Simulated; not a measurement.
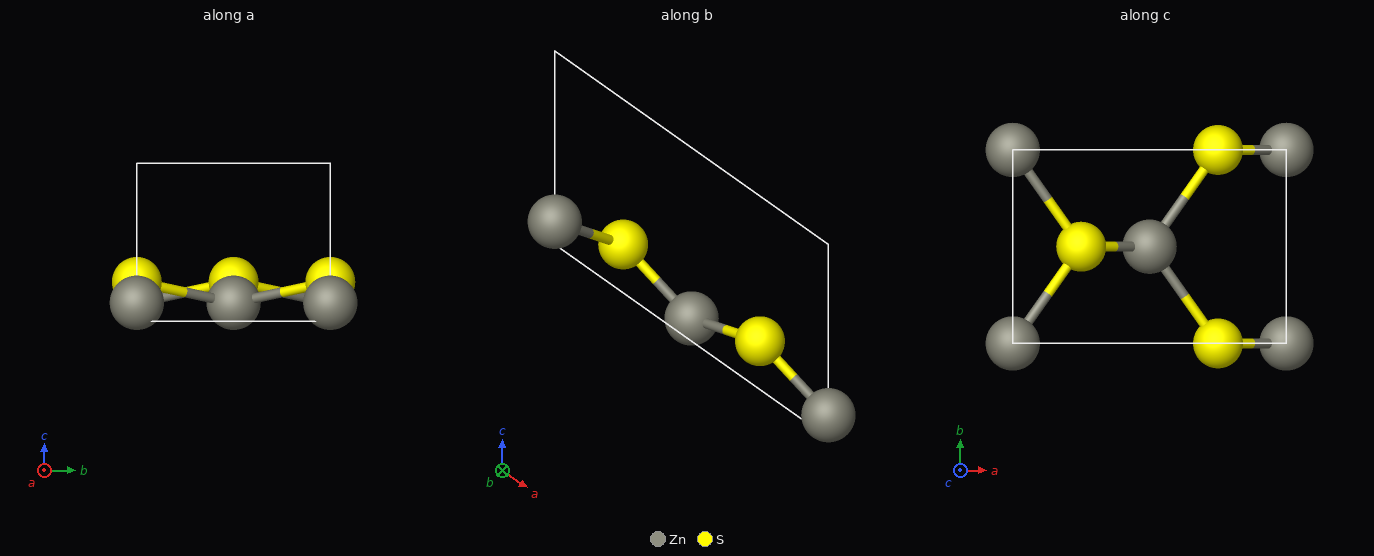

A ball-and-stick rendering, viewed along the a axis, along the b axis and along the c axis. The wireframe shows the conventional unit cell.

Cell constants: a = 6.63 Å, b = 3.82 Å, c = 3.82 Å, α = 90.00°, β = 125.26°, γ = 90.00°.

Question: Count the atoms and give the formula.

Answer: ZnS. The cell holds 2 Zn, 2 S, counting shared atoms by their share.

Question: State the lattice type.

Answer: Base-centred monoclinic.

Question: Space group?

Answer: Cm (No. 8).

The structure was taken from a structure as deposited in the Crystallography Open Database. The cell was then strained or its atoms displaced on purpose. The program was used for an electronic-structure calculation on it.

At this level of theory the cell isn't at rest (compressed, at 9 GPa and force components up to 2.6 eV/Å), so its distances can differ from those at equilibrium, the more so the softer the solid.

Run time: the PBE single point behind this (2 atoms in its input) took 8.2 s (wall time) on one thread of Intel Xeon 6975P-C (Granite Rapids), with a peak memory of 0.49 GiB. The host was shared with other jobs. The program was a development build.
